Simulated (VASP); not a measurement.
# Optical-spectrum calculation of Mo (part 3 of 3)

The same run, continued: Mo (P-1, 1 atom in the cell); Kohn-Sham DFT of a periodic cell, LDA, spin-orbit coupling, VASP PAW LDA potentials, recommended, no spin polarisation (VASP 6.6.1); cutoff 350 eV, 9×9×9 k-mesh, methfessel-paxton of 0.1 eV. The structure derives from a Materials Project entry. The settings are looser than a standard set-up, so the numbers are not reference values.

Geometry of the input (Å; fractional positions):
```
-1.5693  1.5696  1.6170
1.5884  -1.5370  1.6036
1.5789  1.5467  -1.5844
Mo -0.0226  0.0181  0.0162
```

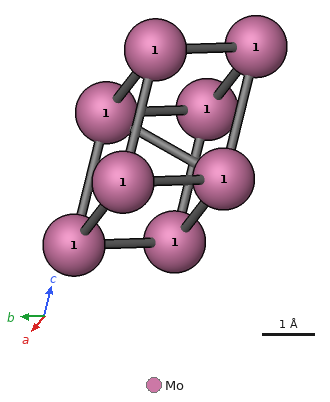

Fig. 1: The structure as given in the input (ball-and-stick view of the cell of the calculation, seen at an oblique angle; atoms are numbered from 1 in the order of the input).

Parts of OUTCAR, continued
```
  frequency dependent IMAGINARY DIELECTRIC FUNCTION (independent particle, no local field effects) current-current
     E(ev)      X         Y         Z        XY        YZ        ZX
  --------------------------------------------------------------------------------------------------------------
     0.00000    98.68996   100.74003   111.96306     0.48392     3.05737     2.25698
     1.70174    27.71866    21.68009    39.12872     0.53679     0.31041     0.15254
     3.40348    17.84701    20.91920    17.70189    -0.55881    -0.75134    -0.05151
     5.10522    14.38090    15.27009    14.18366    -0.24352    -0.48243    -0.78935
     6.80695     5.70000     4.86894     6.02381     0.05838     0.07457     0.08209
     8.50869     1.35058     1.21383     1.74431     0.11366     0.28995     0.19649
    10.21043     0.45198     0.44625     0.46673     0.02582     0.03844     0.02897
    11.91217     2.67406     3.12012     2.40393     0.00935     0.22496     0.12184
    13.61391     1.47169     1.57197     1.47559    -0.05174     0.01630     0.03522
    15.31565     1.85632     1.81226     1.60844    -0.00736    -0.01698     0.00459
    17.01739     2.38505     3.03353     2.16234     0.11190     0.38293     0.23867
    18.71912     1.00529     0.92696     1.23264    -0.02973    -0.02565    -0.01855
    20.42086     0.92641     0.96238     0.92581    -0.03010     0.01661    -0.02626
    22.12260     0.51031     0.54215     0.55836     0.03461     0.00050    -0.02773
    23.82434     0.30331     0.27850     0.28555     0.01419     0.01077     0.01924
    25.52608     0.33402     0.32777     0.28840     0.00119    -0.01900    -0.00296
    27.22782     0.24416     0.26091     0.27503     0.00944     0.00229     0.00741
    28.92956     0.23771     0.17876     0.22199     0.00526    -0.01031    -0.01261
    30.63129     0.25131     0.26972     0.27358     0.00985     0.01764     0.00666
    32.33303     0.29148     0.29330     0.30916     0.00372     0.01059     0.00929
    34.03477     0.80153     0.82620     0.83003    -0.00296    -0.02235    -0.01393
    35.73651     2.28703     2.07011     2.35354     0.00204    -0.05656    -0.02821
    37.43825     1.46293     1.54796     1.39171     0.01455     0.02021     0.01919
    39.13999     1.34210     1.45441     1.22071    -0.02902    -0.02701    -0.03556
    40.84172     0.55601     0.54796     0.51998     0.01642     0.02381     0.01832
    42.54346     0.18669     0.20014     0.20962    -0.00375     0.00286     0.00168
    44.24520     0.31766     0.32418     0.30611     0.00208    -0.00755    -0.01686
    45.94694     0.27560     0.27997     0.27706    -0.00977     0.00537    -0.00312
    47.64868     0.31872     0.31125     0.32802     0.01187    -0.01465    -0.01850
    49.35042     0.28068     0.30964     0.26501     0.00061    -0.01510    -0.00051
    51.05216     0.23370     0.22252     0.22059    -0.01712    -0.00982    -0.01098
    52.75389     0.12093     0.11160     0.14335     0.00461    -0.00201    -0.00139
    54.45563     0.09988     0.11012     0.10076    -0.00142    -0.00470     0.00186
    56.15737     0.09088     0.08977     0.09785    -0.00346    -0.00449    -0.00303
    57.85911     0.07574     0.07645     0.07594    -0.00035     0.00113    -0.00290
    59.56085     0.05232     0.05484     0.05805     0.00007     0.00260     0.00164
    61.26259     0.06902     0.08044     0.07601    -0.00010    -0.00019    -0.00185
    62.96433     0.05039     0.04229     0.05007    -0.00164    -0.00035    -0.00052
    64.66606     0.05958     0.07004     0.06067     0.00260     0.00094     0.00300
    66.36780     0.04883     0.04875     0.04763     0.00065    -0.00190    -0.00101
    68.06954     0.02945     0.03107     0.02906    -0.00042    -0.00111    -0.00057
    69.77128     0.03285     0.03104     0.03208    -0.00020    -0.00008     0.00013
    71.47302     0.03784     0.03731     0.03951    -0.00091     0.00123     0.00052
    73.17476     0.03592     0.03734     0.03834     0.00052     0.00158     0.00058
    74.87650     0.03106     0.03212     0.03111    -0.00015    -0.00193    -0.00036
    76.57823     0.02705     0.02717     0.02879    -0.00031    -0.00055    -0.00013
    78.27997     0.01924     0.01735     0.01502    -0.00076    -0.00208    -0.00051
    79.98171     0.01215     0.01169     0.01231     0.00031     0.00021     0.00014
    81.68345     0.01022     0.01223     0.01069     0.00067     0.00013     0.00039
    83.38519     0.01143     0.01159     0.01191     0.00015     0.00068     0.00049
    85.08693     0.01381     0.01257     0.01546     0.00052     0.00065     0.00029
    86.78867     0.01233     0.01208     0.01201    -0.00003     0.00038    -0.00032
    88.49040     0.01378     0.01299     0.01492    -0.00016    -0.00068    -0.00069
    90.19214     0.01196     0.01224     0.01210     0.00023    -0.00007    -0.00031
    91.89388     0.00716     0.00765     0.00771    -0.00017     0.00039    -0.00038
    93.59562     0.01011     0.00971     0.01009     0.00020    -0.00002     0.00047
    95.29736     0.01390     0.01309     0.01404    -0.00009    -0.00078    -0.00065
    96.99910     0.01000     0.00983     0.00922     0.00020     0.00030    -0.00009
    98.70083     0.01160     0.01221     0.01178     0.00040     0.00005    -0.00029
   100.40257     0.01147     0.01122     0.01065     0.00025     0.00087     0.00026
   102.10431     0.01061     0.01065     0.01015    -0.00007     0.00010     0.00025
   103.80605     0.01156     0.01134     0.01147     0.00005     0.00024    -0.00007
   105.50779     0.00851     0.00865     0.00833     0.00007    -0.00005     0.00001
   107.20953     0.00780     0.00807     0.00749    -0.00016    -0.00019    -0.00070
   108.91127     0.00829     0.00836     0.00828    -0.00028    -0.00013     0.00003
   110.61300     0.00899     0.00911     0.00863     0.00036     0.00004    -0.00010
   112.31474     0.00481     0.00485     0.00501    -0.00024     0.00007     0.00006
   114.01648     0.00317     0.00331     0.00317    -0.00011     0.00021     0.00013
   115.71822     0.00144     0.00127     0.00138     0.00006    -0.00006    -0.00033
   117.41996     0.00111     0.00097     0.00130     0.00005     0.00004     0.00000
   119.12170     0.00108     0.00122     0.00133     0.00006     0.00016     0.00005
   120.82344     0.00178     0.00106     0.00129    -0.00009    -0.00008    -0.00007
   122.52517     0.00116     0.00134     0.00110    -0.00010     0.00008     0.00001
   124.22691     0.00151     0.00116     0.00189     0.00008     0.00013     0.00016
   125.92865     0.00168     0.00137     0.00138    -0.00018    -0.00008     0.00005
   127.63039     0.00244     0.00153     0.00173    -0.00022    -0.00002    -0.00019
   129.33213     0.00123     0.00152     0.00103    -0.00009     0.00001    -0.00014
   131.03387     0.00074     0.00087     0.00099     0.00006     0.00008    -0.00001
   132.73561     0.00171     0.00185     0.00236     0.00015    -0.00000    -0.00020
   134.43734     0.00100     0.00108     0.00090    -0.00009    -0.00007    -0.00003
   136.13908     0.00101     0.00121     0.00133     0.00025    -0.00016    -0.00007
   137.84082     0.00063     0.00055     0.00037     0.00002     0.00000     0.00003
   139.54256     0.00008     0.00006     0.00011    -0.00001    -0.00003     0.00003
   141.24430     0.00004     0.00002     0.00003    -0.00000     0.00001    -0.00000
   142.94604     0.00001     0.00001     0.00001    -0.00000    -0.00000    -0.00000
   144.64778     0.00001     0.00001     0.00001    -0.00000    -0.00000    -0.00000
   146.34951     0.00001     0.00001     0.00001    -0.00000    -0.00000    -0.00000
   148.05125     0.00001     0.00001     0.00001    -0.00000    -0.00000    -0.00000
   149.75299     0.00001     0.00001     0.00001    -0.00000    -0.00000    -0.00000
   151.45473     0.00001     0.00001     0.00001    -0.00000    -0.00000    -0.00000
   153.15647     0.00001     0.00001     0.00001    -0.00000    -0.00000    -0.00000
   154.85821     0.00000     0.00000     0.00000    -0.00000    -0.00000    -0.00000
   156.55995     0.00000     0.00000     0.00000    -0.00000    -0.00000    -0.00000
   158.26168     0.00000     0.00000     0.00000    -0.00000    -0.00000    -0.00000
   159.96342     0.00000     0.00000     0.00000    -0.00000    -0.00000    -0.00000
   161.66516     0.00000     0.00000     0.00000    -0.00000    -0.00000    -0.00000
   163.36690     0.00000     0.00000     0.00000    -0.00000    -0.00000    -0.00000
   165.06864     0.00000     0.00000     0.00000    -0.00000    -0.00000    -0.00000
   166.77038     0.00000     0.00000     0.00000    -0.00000    -0.00000    -0.00000
   168.47211     0.00000     0.00000     0.00000    -0.00000    -0.00000    -0.00000

  frequency dependent      REAL DIELECTRIC FUNCTION (independent particle, no local field effects) current-current
     E(ev)        X           Y           Z          XY          YZ          ZX
  --------------------------------------------------------------------------------------------------------------
     0.00000    41.41279    41.78388    44.90670     0.15037     0.82291     0.69765
     1.70174    23.91199    21.33790    27.57002     0.39951     1.68551     1.21343
     3.40348    -1.99806    -3.77854    -2.05370     0.86694     1.94465     1.33275
     5.10522   -14.05753   -11.88992   -15.86176    -0.08156    -0.16961    -0.18213
     6.80695    -3.39667    -2.99654    -4.26310    -0.07103    -0.14584    -0.13351
     8.50869    -1.64046    -1.74667    -1.96888    -0.10125    -0.02635    -0.09190
    10.21043     0.18570     0.17022     0.12102     0.01914     0.12518     0.08587
    11.91217     1.29405     1.13086     1.31002     0.20083     0.15044     0.15774
    13.61391     0.22372     0.32253     0.23448    -0.01118     0.23335     0.18884
    15.31565     0.49667     0.35967     0.70892    -0.02525     0.13201     0.09691
    17.01739    -0.15369    -0.36397    -0.13638     0.03322     0.05132     0.05404
    18.71912    -1.21011    -1.22316    -1.15541    -0.01239     0.00864     0.05228
    20.42086    -0.21114    -0.16444    -0.13182     0.01003    -0.04768     0.02269
    22.12260    -0.00793    -0.03787    -0.06182    -0.00653     0.00295     0.02964
    23.82434     0.27339     0.26044     0.28444     0.00710     0.02272    -0.00176
    25.52608     0.46963     0.37773     0.52077     0.01372     0.01037     0.02517
    27.22782     0.59541     0.61075     0.61666     0.01510     0.01715     0.01452
    28.92956     0.83897     0.84151     0.82436     0.00261     0.00849     0.01667
    30.63129     0.99587     0.99615     0.99845     0.00963     0.00596     0.00115
    32.33303     1.39429     1.40020     1.40646     0.00860     0.02812     0.02050
    34.03477     2.44688     2.42504     2.44793     0.02452     0.05056     0.02759
    35.73651     1.21805     1.19504     1.09464     0.02304    -0.04205     0.00076
    37.43825    -0.06115    -0.00168     0.09355     0.01574     0.02977     0.02331
    39.13999    -0.65010    -0.46567    -0.73119     0.00093    -0.03370    -0.00746
    40.84172    -0.01107     0.09231    -0.00886     0.01052     0.01217     0.01215
    42.54346     0.12070     0.07257     0.13997     0.00112     0.00831     0.00970
    44.24520     0.28297     0.29002     0.28667     0.00687    -0.02335    -0.00686
    45.94694     0.36608     0.35371     0.37248     0.00327    -0.00307    -0.02083
    47.64868     0.41659     0.41603     0.38618    -0.01033    -0.03862    -0.00745
    49.35042     0.39291     0.40346     0.40752    -0.01044    -0.01296     0.00397
    51.05216     0.41623     0.41833     0.41801    -0.01032    -0.01033    -0.00466
    52.75389     0.50880     0.51185     0.50187    -0.00202     0.00236     0.00330
    54.45563     0.52369     0.52860     0.51806    -0.00064    -0.00341     0.00308
    56.15737     0.57720     0.57768     0.58145     0.00391    -0.00739     0.00074
    57.85911     0.62488     0.62767     0.62484    -0.00131     0.00706    -0.00083
    59.56085     0.65387     0.64960     0.65742     0.00091    -0.00186    -0.00078
    61.26259     0.67094     0.67669     0.66462    -0.00130    -0.00673    -0.00375
    62.96433     0.70220     0.69897     0.69381    -0.00029     0.00194    -0.00093
    64.66606     0.69956     0.69914     0.70511    -0.00095     0.00241     0.00151
    66.36780     0.72227     0.72149     0.72281     0.00074    -0.00177     0.00211
    68.06954     0.73795     0.73689     0.73849     0.00055    -0.00024     0.00006
    69.77128     0.75829     0.75769     0.75883    -0.00133    -0.00121    -0.00150
    71.47302     0.76864     0.76604     0.76882     0.00048    -0.00126     0.00142
    73.17476     0.78406     0.78571     0.78492    -0.00070    -0.00138    -0.00106
    74.87650     0.78502     0.78471     0.78675    -0.00017    -0.00079    -0.00052
    76.57823     0.79696     0.79563     0.79913     0.00023    -0.00039    -0.00023
    78.27997     0.80294     0.80334     0.80236     0.00000    -0.00078     0.00048
    79.98171     0.81588     0.81662     0.81594     0.00045     0.00098     0.00084
    81.68345     0.82932     0.82935     0.83038     0.00014     0.00042     0.00041
    83.38519     0.83987     0.83990     0.84035     0.00027    -0.00008     0.00081
    85.08693     0.84750     0.84679     0.84644    -0.00002    -0.00114    -0.00031
    86.78867     0.85367     0.85267     0.85418    -0.00051    -0.00080    -0.00052
    88.49040     0.85586     0.85624     0.85600    -0.00003    -0.00027     0.00002
    90.19214     0.86409     0.86404     0.86311     0.00002    -0.00085    -0.00027
    91.89388     0.86864     0.86854     0.86942     0.00006    -0.00029    -0.00012
    93.59562     0.87941     0.87884     0.87920     0.00006    -0.00011    -0.00046
    95.29736     0.88248     0.88173     0.88168     0.00006    -0.00008    -0.00049
    96.99910     0.88712     0.88644     0.88723     0.00010    -0.00018    -0.00026
    98.70083     0.89073     0.89045     0.89125    -0.00010    -0.00037    -0.00031
   100.40257     0.89244     0.89294     0.89359     0.00022    -0.00070    -0.00037
   102.10431     0.89393     0.89329     0.89434    -0.00062    -0.00019     0.00036
   103.80605     0.89459     0.89558     0.89410    -0.00026    -0.00131    -0.00023
   105.50779     0.90186     0.90159     0.90202    -0.00024    -0.00081    -0.00013
   107.20953     0.90151     0.90167     0.90215     0.00025    -0.00015     0.00026
   108.91127     0.90576     0.90573     0.90609    -0.00010     0.00027    -0.00036
   110.61300     0.90608     0.90581     0.90632    -0.00055    -0.00033     0.00029
   112.31474     0.90874     0.90846     0.90878    -0.00030     0.00030     0.00021
   114.01648     0.91258     0.91223     0.91206    -0.00022    -0.00003    -0.00027
   115.71822     0.91603     0.91621     0.91624     0.00001     0.00038     0.00000
   117.41996     0.91989     0.91956     0.92018     0.00014     0.00010     0.00011
   119.12170     0.92335     0.92305     0.92370     0.00006     0.00010     0.00006
   120.82344     0.92537     0.92529     0.92543     0.00009    -0.00020     0.00007
   122.52517     0.92790     0.92767     0.92799    -0.00001     0.00002     0.00004
   124.22691     0.93045     0.93026     0.92998     0.00001     0.00004     0.00002
   125.92865     0.93252     0.93248     0.93212     0.00008    -0.00029    -0.00013
   127.63039     0.93326     0.93406     0.93413     0.00023    -0.00015    -0.00002
   129.33213     0.93548     0.93615     0.93569     0.00016     0.00001    -0.00011
   131.03387     0.93772     0.93746     0.93836    -0.00001     0.00011    -0.00004
   132.73561     0.93935     0.93958     0.93936     0.00004    -0.00062    -0.00017
   134.43734     0.94080     0.94031     0.94110     0.00007    -0.00017     0.00003
   136.13908     0.94146     0.94162     0.94205    -0.00005     0.00006    -0.00003
   137.84082     0.94324     0.94302     0.94305    -0.00001     0.00004    -0.00000
   139.54256     0.94511     0.94506     0.94523    -0.00001    -0.00003     0.00003
   141.24430     0.94675     0.94671     0.94684    -0.00003    -0.00003    -0.00003
   142.94604     0.94825     0.94822     0.94836    -0.00001    -0.00003    -0.00001
   144.64778     0.94966     0.94963     0.94976    -0.00001    -0.00003    -0.00001
   146.34951     0.95098     0.95095     0.95108    -0.00001    -0.00003    -0.00001
   148.05125     0.95223     0.95220     0.95233    -0.00001    -0.00003    -0.00001
   149.75299     0.95343     0.95340     0.95352    -0.00001    -0.00003    -0.00001
   151.45473     0.95457     0.95455     0.95467    -0.00001    -0.00003    -0.00001
   153.15647     0.95567     0.95565     0.95576    -0.00001    -0.00003    -0.00001
   154.85821     0.95673     0.95670     0.95682    -0.00001    -0.00003    -0.00001
   156.55995     0.95774     0.95772     0.95783    -0.00001    -0.00002    -0.00001
   158.26168     0.95871     0.95869     0.95880    -0.00001    -0.00002    -0.00001
   159.96342     0.95965     0.95963     0.95974    -0.00001    -0.00002    -0.00001
   161.66516     0.96056     0.96054     0.96064    -0.00001    -0.00002    -0.00001
   163.36690     0.96143     0.96141     0.96152    -0.00001    -0.00002    -0.00001
   165.06864     0.96228     0.96226     0.96236    -0.00001    -0.00002    -0.00001
   166.77038     0.96309     0.96307     0.96317    -0.00001    -0.00002    -0.00001
   168.47211     0.96388     0.96386     0.96396    -0.00001    -0.00002    -0.00001

 Spin-Orbit-Coupling matrix elements

 Ion:    1  E_soc:     -0.2130537
 l=   1
     0.0000000    -0.0311900    -0.0311815
    -0.0311900     0.0000000    -0.0311912
    -0.0311815    -0.0311912     0.0000000
 l=   2
     0.0000000    -0.0010790     0.0000000    -0.0010888    -0.0032488
    -0.0010790     0.0000000    -0.0024009    -0.0010927    -0.0008236
     0.0000000    -0.0024009     0.0000000    -0.0024157     0.0000000
    -0.0010888    -0.0010927    -0.0024157     0.0000000    -0.0008146
    -0.0032488    -0.0008236     0.0000000    -0.0008146     0.0000000
 l=   3
     0.0000000     0.0000000     0.0000000     0.0000000     0.0000000     0.0000000     0.0000000
     0.0000000     0.0000000     0.0000000     0.0000000     0.0000000     0.0000000     0.0000000
     0.0000000     0.0000000     0.0000000     0.0000000     0.0000000     0.0000000     0.0000000
     0.0000000     0.0000000     0.0000000     0.0000000     0.0000000     0.0000000     0.0000000
     0.0000000     0.0000000     0.0000000     0.0000000     0.0000000     0.0000000     0.0000000
     0.0000000     0.0000000     0.0000000     0.0000000     0.0000000     0.0000000     0.0000000
     0.0000000     0.0000000     0.0000000     0.0000000     0.0000000     0.0000000     0.0000000

 total charge

# of ion       s       p       d       tot
------------------------------------------
    1        2.383   6.201   3.902  12.486

 magnetization (x)

# of ion       s       p       d       tot
------------------------------------------
    1       -0.000   0.000   0.000   0.000

 magnetization (y)

# of ion       s       p       d       tot
------------------------------------------
    1        0.000   0.000   0.000   0.000

 magnetization (z)

# of ion       s       p       d       tot
------------------------------------------
    1        0.000  -0.000   0.000   0.000
```

CONTCAR
```
Mo
   1.00000000000000
    -1.5692580000000000    1.5696180000000000    1.6170130000000000
     1.5884199999999999   -1.5370189999999999    1.6035770000000000
     1.5789010000000001    1.5466620000000000   -1.5844149999999999
  Mo
     1
Direct
     0.9774109999999965    0.0180519999999973    0.0161779999999965

  0.00000000E+00  0.00000000E+00  0.00000000E+00
```

Results in brief

- outcome: converged
- space group (tolerance 0.01 Å): P-1 (2)
- electrons treated: 14
- free energy: −12.2093 eV
- Fermi energy of the self-consistent step: 12.199 eV
- gap on the k-point mesh: none (metallic)
- pressure: −14.80 GPa
- largest force (length of the vector): under 0.001 eV/Å
- hardware: 1 thread of AMD EPYC 7571, 128 GiB of memory available, shared host

Notes

Settings noted for this run: EDIFF set to 0.001; ENCUT set to 350; PREC set to Normal. The settings depart from the standard set-up of this series, which can bear on the numbers.
